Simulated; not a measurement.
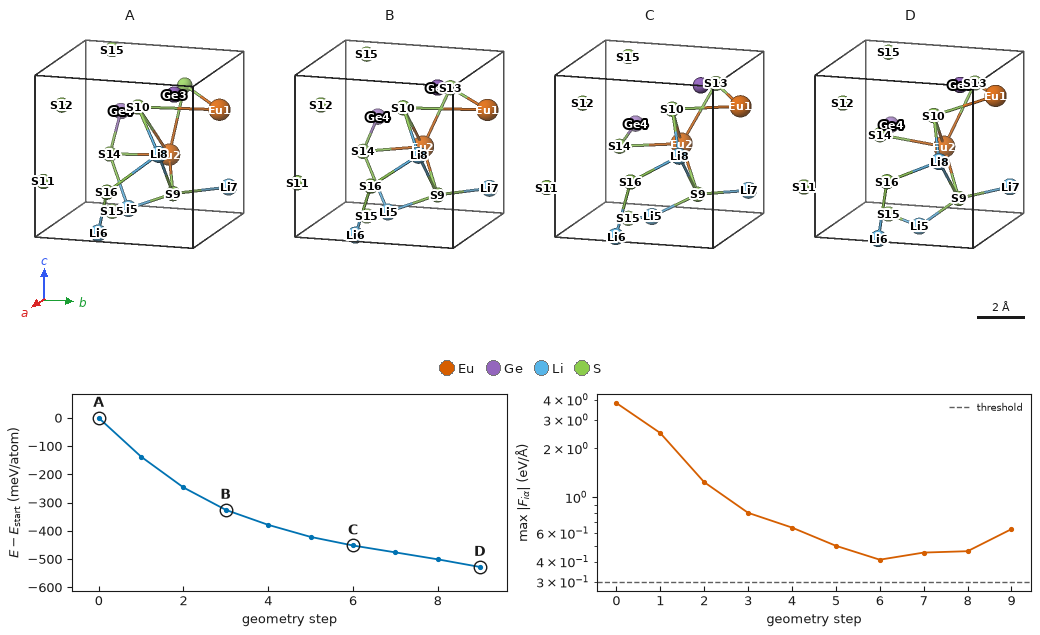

Frames of a relaxation of an amorphous cell of composition Li₂EuGeS₄ (coarse preliminary run), marked on the history of the run. The picture is a ball-and-stick view of the cell of the calculation, seen slightly off an axis.

The calculation used DFT PBEsol, scalar-relativistic, plane waves, PAW.

The input:
```yaml
crystal:
  lattice:
    - [7.1254813338, 0.0, 0.0]
    - [0.0, 7.1254813338, 0.0]
    - [0.0, 0.0, 7.1254813338]
  atoms:
    - { symbol: Eu, position: [0.3279353492, 0.9524620278, 0.7073886542], spin: 7.46 }
    - { symbol: Eu, position: [0.2902083794, 0.6216928566, 0.3985426282], spin: 7.46 }
    - { symbol: Ge, position: [0.9215994329, 0.8572483484, 0.9241131751] }
    - { symbol: Ge, position: [0.0098360346, 0.2268630425, 0.5798860991] }
    - { symbol: Li, position: [0.5042813594, 0.4319437558, 0.0990094358] }
    - { symbol: Li, position: [0.9068917707, 0.3695999279, 0.0308692496] }
    - { symbol: Li, position: [0.2489462234, 0.9846932404, 0.2146932255] }
    - { symbol: Li, position: [0.8225558865, 0.7247257406, 0.5233815495] }
    - { symbol: S, position: [0.5791826147, 0.738826348, 0.2285000577] }
    - { symbol: S, position: [0.5385488458, 0.5040457579, 0.7391278477] }
    - { symbol: S, position: [0.8720687769, 0.0126166385, 0.3170324153] }
    - { symbol: S, position: [0.6922841276, 0.0711502555, 0.7538765611] }
    - { symbol: S, position: [0.1533403134, 0.6766376513, 0.8031715736] }
    - { symbol: S, position: [0.3776043995, 0.2739025396, 0.3970921242] }
    - { symbol: S, position: [0.2029905173, 0.2331073049, 0.0024171879] }
    - { symbol: S, position: [0.9398695504, 0.4353772068, 0.2946712118] }
basis:
  ecutwfc: 420
kpoints:
  mp_grid: { grid: [1, 1, 1] }
hamiltonian:
  xc: pbesol
scf:
  occupations: { method: gaussian, width: 0.1 }
  lower_state_search: "off"
  convergence: { dr2_threshold: 0.0001 }
output:
  forces: true
  stress: false
  eigenvalues: true
  populations: true
  hubbard: { sites: [{ species: Eu, l: f }] }
magnetization:
  spin_polarized: true
relax:
  adjacent_minimum: "off"
  f_tol: 0.3
  max_steps: 10
```

Run as
```bash
dft run input.yaml --threads 8 --pin off --max-ram 14336MiB --backend cpu --events-out ev --progress --plain --runs-dir out
```

What happens along the run?

Answer. The relaxation stopped without meeting its thresholds, so the last structure isn't shown to be converged. It used up its limit of 10 steps. The energy falls by 528 meV per atom in 9 geometry steps. The largest force component goes from 3.8 to 0.64 eV/Å. Li5 moves most: 1.02 Å along [−1 1 −2]. By element the largest moves are Li 1.02 Å, Eu 0.98 Å, S 0.97 Å, Ge 0.74 Å. The lattice vectors keep their values. Near-neighbour distances that change, for instance: Li5–S14 2.568 → 4.295 Å, Eu1–S9 4.394 → 3.055 Å, S9–S11 2.926 → 3.778 Å, Eu1–Ge4 3.128 → 3.912 Å. New near contacts form, among them: Eu1–S9 (4.39 → 3.06 Å), Eu2–S11 (4.12 → 3.35 Å). Near contacts open, among them: Li5–S14 (2.57 → 4.30 Å). Among the angles between lasting bonds that change: Li7–S11–Li8 103.1° → 148.6°, S13–Eu1–S14 146.2° → 100.7°, Ge4–S16–Li8 91.4° → 134.2°. From step 0 to 3: Eu1 moves most (0.49 Å), energy −326 meV per atom. From step 3 to 6: S11 moves most (0.53 Å), energy −126 meV per atom. From step 6 to 9: S14 moves most (0.58 Å), energy −76.1 meV per atom.

Limits of the set-up: the periodic images lie only 7.1 Å apart, so the values are limited by the cell's size; 4f states are treated without a Hubbard U.

The PBEsol relaxation behind this (16 atoms in its input) lasted 19 s of wall time on 8 threads of Arm Neoverse V2, with a peak memory of 0.6 GiB. The host was shared with other jobs. The program was a development build.
